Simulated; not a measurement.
## Geometry relaxation, with input and output: W4HO8 (part 1 of 3)

The run: geometry relaxation of W4HO8 (slab, 13 atoms in the cell). Method and program: DFT PBE, scalar-relativistic, plane waves, PAW, no spin polarisation.

The structure derives from an entry of the Crystallography Open Database. The input holds or restrains some coordinates. It belongs to a series of runs on one base structure; here: H put at a top O site. Figures and captions count atoms from 1; the log counts them from 0 in places.

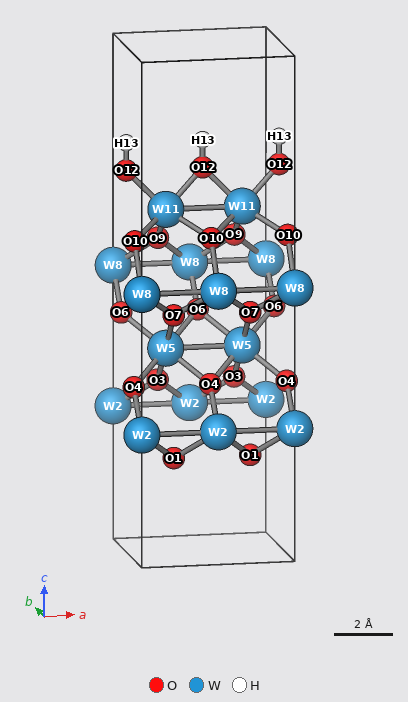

**Figure 1.** The input geometry (ball-and-stick view of the 2 × 1 repeat of the cell, with the vacuum cut short, seen slightly off an axis; atoms are numbered from 1 in the order of the input). An atom can appear more than once, as a periodic image.

**Results in brief**

```tsv
quantity	value
outcome	converged under the restraints of the input
electrons treated	105
free energy	−46092.9358 eV
work function, top face	1.62 eV
work function, bottom face	5.64 eV
Fermi energy	2.765 eV
gap on the k-point mesh	none (metallic)
final volume	387.04 Å³
work function (upper face)	1.62 eV
largest force (length of the vector) at the end, held atoms and coordinates included	4.441 eV/Å
hardware	2 threads of Intel Xeon @ 2.50GHz (Skylake/Cascade Lake), 32 GiB of memory available, shared host
wall time	5.6 min (CPU time 11 min)
peak memory	1 GiB
```

**Notes**

Warnings of the run: the exchange-correlation potential is rough where the density is thin. Spin–orbit coupling is left out, which matters for W. The cell holds an odd number of electrons but the run has no spin polarisation.

**Input file**
```yaml
crystal:
  lattice:
    - [2.7000042466, 0.0, 0.0]
    - [0.0, 4.9966657505, 0.0]
    - [0.0, 0.0, 28.6890709793]
  atoms:
    - { symbol: O, position: [0.5, 0.2195536447, 0.2962800715] }
    - { symbol: W, position: [0.0, 0.0, 0.3345188899] }
    - { symbol: O, position: [0.5, 0.7804463553, 0.3727577084] }
    - { symbol: O, position: [0.0, 0.2804463553, 0.3833631588] }
    - { symbol: W, position: [0.5, 0.5, 0.4216019773] }
    - { symbol: O, position: [0.0, 0.7195536447, 0.4598407957] }
    - { symbol: O, position: [0.5, 0.2211484566, 0.4721610196] }
    - { symbol: W, position: [0.0, -0.0055958418, 0.5081252938] }
    - { symbol: O, position: [0.5, 0.7689547312, 0.5482043883] }
    - { symbol: O, position: [0.0, 0.2473308349, 0.5643836008] }
    - { symbol: W, position: [0.5, 0.4956092262, 0.5930009468] }
    - { symbol: O, position: [0.0, 0.5457640737, 0.6411075492] }
    - { symbol: H, position: [0.0, 0.5457640737, 0.6752668986] }
basis:
  ecutwfc: 420
kpoints:
  mp_grid: { grid: [11, 6, 1] }
hamiltonian:
  xc: pbe
scf:
  occupations: { method: gaussian, width: 0.1 }
output:
  forces: true
  eigenvalues: true
  write_density: true
  write_potential: true
  elf: true
  volumetric_format: npy
relax:
  adjacent_minimum: "off"
  f_tol: 0.03
  max_steps: 70
  constraints: [{ sites: [0, 1, 2, 3, 4, 5] }]
efield:
  axis: 3
  dipole_correction: true
  ramp_width: 0.04
```

Launched with:
```bash
dft run input.yaml --threads 2 --pin off --max-ram 5120MiB --backend cpu --events-out ev --progress --plain --runs-dir out
```

**Log**
```
Engine: dft, x86_64-unknown-linux-gnu
Pseudopotentials: kind: paw
Pseudopotential: O, paw, valence charge 6, recommended cutoff 420 eV (normal), O.paw
Pseudopotential: W, paw, valence charge 14, recommended cutoff 420 eV (normal), W.paw
Pseudopotential: H, paw, valence charge 1, recommended cutoff 420 eV (normal), H.paw
Functional definition: PBE
  parameter kappa = 0.804
  parameter beta = 0.06672455060314922
  exchange = pbe_x(kappa = kappa, mu = beta*pi^2/3)
  correlation = pbe_c(beta = beta)
Crystal: 13 atoms, lattice volume = 387.045 Å³
Basis set: ecut = 420 eV, 7623 PW (Γ), exchange–correlation on 40×72×384 points (8 copies of the dense FFT grid, shifted against one another)
Bands: 66, of which v1, the nominal top of the filled ones, is band 53 counted from 1 (52 counted from 0)
Symmetry: 2 space group operations
Space group: Pm (ITA 6), of the structure as read, at distance tolerance 7.3e-5 Å
k-points: 24 of 66 (time reversal used)
Non-local potential: O, projectors of the file, l = 0: 2, l = 1: 2, l = 2: 1
Non-local potential: W, projectors of the file, l = 0: 3, l = 1: 2, l = 2: 2, l = 3: 1
Non-local potential: H, projectors of the file, l = 0: 2, l = 1: 1
PAW form: soft (Blöchl's): semilocal exchange-correlation on the pseudo side does not see the compensation charge
PAW one-centre angular grid: O, 110 points (default); XC on 64 Gauss nodes
PAW one-centre angular grid: W, 590 points (default); XC on 64 Gauss nodes
PAW one-centre angular grid: H, 110 points (default); XC on 64 Gauss nodes
Initial density: superposition of atomic densities (neutral atoms: chi_scale 0, normalization atom), corrected by the library's trained network
Initial wavefunctions: pseudopotential atomic-orbital guess
Functional: x = pbe(κ = 0.804, μ = 0.2195149727645171), c = pbe(β = 0.06672455060314922)
SCF iter   1: F=—  HF=-46092.593029 eV  |F-HF|=—  |Δ(HF+E_count)|=         —  Δρ=9.66e-3  dr2=2.01e0  ethr=1.77e-3  p=0.296 e·Å  D=1.38e-1 V/Å  ΔV_dip=-3.96 eV  dr2_dipole=3.63e-2  V_vac-E_F(+/−)=1.59/5.55 eV  ⟨swp⟩=7.5  Hψ=7051  notcnv=0
efield: sawtooth ramp at fractional position 0.9658 (placed from the atoms, in the widest stretch of the axis that holds none; the zero of the levels goes with the place), width 0.0400; the density the first Hamiltonian is built on has a dipole p = 0.296 e·Å; the dipole correction subtracts the counter field D = 1.38e-1 V/Å, which shifts the + side's vacuum level by -3.96 eV against the − side's; the planar-averaged density in the ramp window peaks in size at 9.0e-6 e/Å³
preconditioner: auto → LDOS  [metal: Δε(μ)=0.015 eV  Ē_g=10.935 eV  σ=0.100 eV  W_gap=0.08  n_scr=54 (ndim 8)  ℏωp=16.1 eV  f_vac=0.595  D(μ)=5.05/eV (n_scr^D=32)  β→1.0]
SCF iter   2: F=—  HF=-46092.504309 eV  |F-HF|=—  |Δ(HF+E_count)|=   8.87e-2  Δρ=4.94e-3  dr2=2.17e-1  ethr=1.77e-3  p=0.283 e·Å  D=1.32e-1 V/Å  ΔV_dip=-3.80 eV  dr2_dipole=7.37e-3  V_vac-E_F(+/−)=1.79/5.58 eV  ⟨swp⟩=2.0  Hψ=2016  notcnv=0  defer=121
SCF iter   3: F=—  HF=-46092.491866 eV  |F-HF|=—  |Δ(HF+E_count)|=   1.24e-2  Δρ=1.62e-3  dr2=3.25e-2  ethr=2.06e-4  p=0.279 e·Å  D=1.30e-1 V/Å  ΔV_dip=-3.74 eV  dr2_dipole=1.37e-2  V_vac-E_F(+/−)=1.91/5.66 eV  ⟨swp⟩=2.0  Hψ=2097  notcnv=0  defer=123
SCF iter   4: F=—  HF=-46092.490221 eV  |F-HF|=—  |Δ(HF+E_count)|=   1.65e-3  Δρ=7.10e-4  dr2=1.47e-2  ethr=3.10e-5  p=0.268 e·Å  D=1.25e-1 V/Å  ΔV_dip=-3.59 eV  dr2_dipole=8.65e-3  V_vac-E_F(+/−)=2.04/5.63 eV  ⟨swp⟩=2.0  Hψ=1944  notcnv=0  defer=123
SCF iter   5: F=—  HF=-46092.490289 eV  |F-HF|=—  |Δ(HF+E_count)|=   6.81e-5  Δρ=1.04e-3  dr2=7.66e-3  ethr=1.40e-5  p=0.255 e·Å  D=1.19e-1 V/Å  ΔV_dip=-3.42 eV  dr2_dipole=1.02e-3  V_vac-E_F(+/−)=2.21/5.63 eV  ⟨swp⟩=2.0  Hψ=2346  notcnv=0  defer=117
SCF iter   6: F=—  HF=-46092.489715 eV  |F-HF|=—  |Δ(HF+E_count)|=   5.73e-4  Δρ=1.83e-4  dr2=2.17e-4  ethr=7.30e-6  p=0.245 e·Å  D=1.14e-1 V/Å  ΔV_dip=-3.28 eV  dr2_dipole=6.81e-7  V_vac-E_F(+/−)=2.34/5.63 eV  ⟨swp⟩=2.0  Hψ=2186  notcnv=0  defer=117
SCF iter   7: F=—  HF=-46092.489757 eV  |F-HF|=—  |Δ(HF+E_count)|=   4.16e-5  Δρ=7.50e-5  dr2=6.99e-5  ethr=2.07e-7  p=0.243 e·Å  D=1.13e-1 V/Å  ΔV_dip=-3.26 eV  dr2_dipole=2.04e-6  V_vac-E_F(+/−)=2.37/5.62 eV  ⟨swp⟩=2.8  Hψ=2268  notcnv=0  defer=117
SCF iter   8: F=—  HF=-46092.489791 eV  |F-HF|=—  |Δ(HF+E_count)|=   3.39e-5  Δρ=7.14e-5  dr2=2.81e-5  ethr=2.14e-8  p=0.242 e·Å  D=1.13e-1 V/Å  ΔV_dip=-3.24 eV  dr2_dipole=6.18e-7  V_vac-E_F(+/−)=2.38/5.63 eV  ⟨swp⟩=25.8  Hψ=19201  notcnv=0
SCF iter   9: F=-46092.489795 eV  HF=-46092.489798 eV  |F-HF|=2.91e-6  |Δ(HF+E_count)|=   7.15e-6  Δρ=2.17e-5  dr2=5.27e-6  ethr=2.14e-8  p=0.241 e·Å  D=1.13e-1 V/Å  ΔV_dip=-3.23 eV  dr2_dipole=7.41e-7  V_vac-E_F(+/−)=2.40/5.63 eV  ⟨swp⟩=19.0  Hψ=17525  notcnv=0
SCF 1 converged in 9 iterations: F = -46092.489795 eV  dr2 = 5.27e-6
  greatest PAW one-centre occupation: 1.000 electrons in one spin orbital (limit 2), on the W atom at site 4 (counted from 0), in its partial waves of l = 0
relax step   1: F+E_penalty+E_count = -46092.48979489 eV  Δ(F+E_penalty+E_count) = +0.000e0 eV  max|allowed force component| = 3.005e0 eV/Å  Δτ_max = 0.0000 Å  (9 SCF iters, dr2 threshold 2.25e-5 eV, accepted)
Initial density: handed on by an earlier stage of this run
Initial wavefunctions: those handed on with the density
iter 1 solved again at ethr=5.88e-4 eV; its pass at ethr=3.10e-3 eV (dr2=6.17e-1 eV) is discarded
SCF iter   1: F=—  HF=-46092.803141 eV  |F-HF|=—  |Δ(HF+E_count)|=         —  Δρ=1.13e-2  dr2=6.30e-1  ethr=5.88e-4  p=0.241 e·Å  D=1.13e-1 V/Å  ΔV_dip=-3.23 eV  dr2_dipole=2.14e-1  V_vac-E_F(+/−)=2.44/5.67 eV  ⟨swp⟩=1.2  Hψ=5893  notcnv=0  defer=87
efield: sawtooth ramp at fractional position 0.9658 (handed on by an earlier solve), width 0.0400; the density the first Hamiltonian is built on has a dipole p = 0.241 e·Å; the dipole correction subtracts the counter field D = 1.13e-1 V/Å, which shifts the + side's vacuum level by -3.23 eV against the − side's; the planar-averaged density in the ramp window peaks in size at 2.0e-6 e/Å³
preconditioner: auto → LDOS  [metal: Δε(μ)=0.029 eV  Ē_g=10.807 eV  σ=0.100 eV  W_gap=0.16  n_scr=54 (ndim 8)  ℏωp=16.1 eV  f_vac=0.595  D(μ)=5.56/eV (n_scr^D=32)  β→1.0]
SCF iter   2: F=—  HF=-46092.759178 eV  |F-HF|=—  |Δ(HF+E_count)|=   4.40e-2  Δρ=3.10e-3  dr2=9.22e-2  ethr=5.88e-4  p=0.236 e·Å  D=1.10e-1 V/Å  ΔV_dip=-3.17 eV  dr2_dipole=2.17e-2  V_vac-E_F(+/−)=2.45/5.62 eV  ⟨swp⟩=2.8  Hψ=2579  notcnv=0  defer=87
SCF iter   3: F=—  HF=-46092.748247 eV  |F-HF|=—  |Δ(HF+E_count)|=   1.09e-2  Δρ=1.15e-3  dr2=1.30e-2  ethr=8.78e-5  p=0.245 e·Å  D=1.15e-1 V/Å  ΔV_dip=-3.29 eV  dr2_dipole=5.30e-3  V_vac-E_F(+/−)=2.33/5.62 eV  ⟨swp⟩=2.2  Hψ=2715  notcnv=0  defer=101
SCF iter   4: F=—  HF=-46092.747711 eV  |F-HF|=—  |Δ(HF+E_count)|=   5.36e-4  Δρ=5.08e-4  dr2=7.10e-3  ethr=1.24e-5  p=0.248 e·Å  D=1.16e-1 V/Å  ΔV_dip=-3.32 eV  dr2_dipole=3.51e-3  V_vac-E_F(+/−)=2.30/5.62 eV  ⟨swp⟩=2.0  Hψ=2589  notcnv=0  defer=97
SCF iter   5: F=—  HF=-46092.747289 eV  |F-HF|=—  |Δ(HF+E_count)|=   4.22e-4  Δρ=2.42e-4  dr2=9.07e-4  ethr=6.76e-6  p=0.254 e·Å  D=1.19e-1 V/Å  ΔV_dip=-3.41 eV  dr2_dipole=3.36e-4  V_vac-E_F(+/−)=2.22/5.62 eV  ⟨swp⟩=2.0  Hψ=2071  notcnv=0  defer=97
SCF iter   6: F=-46092.747215 eV  HF=-46092.747222 eV  |F-HF|=7.04e-6  |Δ(HF+E_count)|=   6.77e-5  Δρ=9.43e-5  dr2=3.83e-5  ethr=9.52e-8  p=0.257 e·Å  D=1.20e-1 V/Å  ΔV_dip=-3.45 eV  dr2_dipole=5.46e-7  V_vac-E_F(+/−)=2.18/5.63 eV  ⟨swp⟩=24.6  Hψ=18928  notcnv=0
SCF 2 converged in 6 iterations: F = -46092.747215 eV  dr2 = 3.83e-5
[... from here on the iterations of each SCF are left out, up to the last one ...]
relax step   2: F+E_penalty+E_count = -46092.74721466 eV  Δ(F+E_penalty+E_count) = -2.574e-1 eV  max|allowed force component| = 1.060e0 eV/Å  Δτ_max = 0.1623 Å  (6 SCF iters, dr2 threshold 1.00e-4 eV, accepted)
efield: sawtooth ramp at fractional position 0.9658 (handed on by an earlier solve), width 0.0400; the density the first Hamiltonian is built on has a dipole p = 0.257 e·Å; the dipole correction subtracts the counter field D = 1.20e-1 V/Å, which shifts the + side's vacuum level by -3.45 eV against the − side's; the planar-averaged density in the ramp window peaks in size at 2.5e-6 e/Å³
eigensolver tolerance schedule calibrated: the retry pair's looser diagonalisation under-reported the residual by θ = 0.16 (0.18/decade); ethr = c·dr2/N_el runs at the constant in force after the calibration composes with the one it found (an armed cap, an earlier calibration), c = 3.2e-2
preconditioner: auto → LDOS  [metal: Δε(μ)=0.023 eV  Ē_g=10.723 eV  σ=0.100 eV  W_gap=0.13  n_scr=54 (ndim 8)  ℏωp=16.1 eV  f_vac=0.596  D(μ)=5.92/eV (n_scr^D=32)  β→1.0]
SCF 3 converged in 7 iterations: F = -46092.809891 eV  dr2 = 6.37e-6
relax step   3: F+E_penalty+E_count = -46092.80989115 eV  Δ(F+E_penalty+E_count) = -6.268e-2 eV  max|allowed force component| = 4.948e-1 eV/Å  Δτ_max = 0.1121 Å  (7 SCF iters, dr2 threshold 7.02e-5 eV, accepted)
efield: sawtooth ramp at fractional position 0.9658 (handed on by an earlier solve), width 0.0400; the density the first Hamiltonian is built on has a dipole p = 0.275 e·Å; the dipole correction subtracts the counter field D = 1.29e-1 V/Å, which shifts the + side's vacuum level by -3.70 eV against the − side's; the planar-averaged density in the ramp window peaks in size at 2.7e-6 e/Å³
preconditioner: auto → LDOS  [metal: Δε(μ)=0.045 eV  Ē_g=10.695 eV  σ=0.100 eV  W_gap=0.24  n_scr=54 (ndim 8)  ℏωp=16.1 eV  f_vac=0.597  D(μ)=5.17/eV (n_scr^D=32)  β→1.0]
SCF 4 converged in 7 iterations: F = -46092.873502 eV  dr2 = 9.16e-6
relax step   4: F+E_penalty+E_count = -46092.87350160 eV  Δ(F+E_penalty+E_count) = -6.361e-2 eV  max|allowed force component| = 5.141e-1 eV/Å  Δτ_max = 0.2000 Å  (7 SCF iters, dr2 threshold 3.04e-5 eV, accepted)
efield: sawtooth ramp at fractional position 0.9658 (handed on by an earlier solve), width 0.0400; the density the first Hamiltonian is built on has a dipole p = 0.290 e·Å; the dipole correction subtracts the counter field D = 1.36e-1 V/Å, which shifts the + side's vacuum level by -3.89 eV against the − side's; the planar-averaged density in the ramp window peaks in size at 2.3e-6 e/Å³
preconditioner: auto → LDOS  [metal: Δε(μ)=0.047 eV  Ē_g=10.639 eV  σ=0.100 eV  W_gap=0.25  n_scr=54 (ndim 8)  ℏωp=16.1 eV  f_vac=0.596  D(μ)=4.70/eV (n_scr^D=26)  β→1.0]
SCF 5 converged in 6 iterations: F = -46092.907663 eV  dr2 = 2.26e-5
relax step   5: F+E_penalty+E_count = -46092.90766265 eV  Δ(F+E_penalty+E_count) = -3.416e-2 eV  max|allowed force component| = 1.064e0 eV/Å  Δτ_max = 0.1965 Å  (6 SCF iters, dr2 threshold 5.76e-5 eV, accepted)
efield: sawtooth ramp at fractional position 0.9658 (handed on by an earlier solve), width 0.0400; the density the first Hamiltonian is built on has a dipole p = 0.296 e·Å; the dipole correction subtracts the counter field D = 1.38e-1 V/Å, which shifts the + side's vacuum level by -3.97 eV against the − side's; the planar-averaged density in the ramp window peaks in size at 1.6e-6 e/Å³
preconditioner: auto → LDOS  [metal: Δε(μ)=0.034 eV  Ē_g=10.684 eV  σ=0.100 eV  W_gap=0.19  n_scr=54 (ndim 8)  ℏωp=16.1 eV  f_vac=0.596  D(μ)=4.40/eV (n_scr^D=26)  β→1.0]
SCF 6 converged in 4 iterations: F = -46092.930340 eV  dr2 = 1.08e-5
relax step   6: F+E_penalty+E_count = -46092.93034015 eV  Δ(F+E_penalty+E_count) = -2.268e-2 eV  max|allowed force component| = 2.920e-1 eV/Å  Δτ_max = 0.0616 Å  (4 SCF iters, dr2 threshold 1.00e-4 eV, accepted)
efield: sawtooth ramp at fractional position 0.9658 (handed on by an earlier solve), width 0.0400; the density the first Hamiltonian is built on has a dipole p = 0.300 e·Å; the dipole correction subtracts the counter field D = 1.40e-1 V/Å, which shifts the + side's vacuum level by -4.02 eV against the − side's; the planar-averaged density in the ramp window peaks in size at 2.0e-6 e/Å³
preconditioner: auto → LDOS  [metal: Δε(μ)=0.033 eV  Ē_g=10.683 eV  σ=0.100 eV  W_gap=0.18  n_scr=54 (ndim 8)  ℏωp=16.1 eV  f_vac=0.596  D(μ)=4.36/eV (n_scr^D=26)  β→1.0]
SCF 7 converged in 5 iterations: F = -46092.935446 eV  dr2 = 4.02e-6
relax step   7: F+E_penalty+E_count = -46092.93544640 eV  Δ(F+E_penalty+E_count) = -5.106e-3 eV  max|allowed force component| = 5.461e-2 eV/Å  Δτ_max = 0.0401 Å  (5 SCF iters, dr2 threshold 6.42e-6 eV, accepted)
efield: sawtooth ramp at fractional position 0.9658 (handed on by an earlier solve), width 0.0400; the density the first Hamiltonian is built on has a dipole p = 0.300 e·Å; the dipole correction subtracts the counter field D = 1.40e-1 V/Å, which shifts the + side's vacuum level by -4.02 eV against the − side's; the planar-averaged density in the ramp window peaks in size at 1.5e-6 e/Å³
preconditioner: auto → LDOS  [metal: Δε(μ)=0.035 eV  Ē_g=10.688 eV  σ=0.100 eV  W_gap=0.20  n_scr=54 (ndim 8)  ℏωp=16.1 eV  f_vac=0.596  D(μ)=4.43/eV (n_scr^D=26)  β→1.0]
SCF 8 converged in 6 iterations: F = -46092.935406 eV  dr2 = 7.30e-8
```
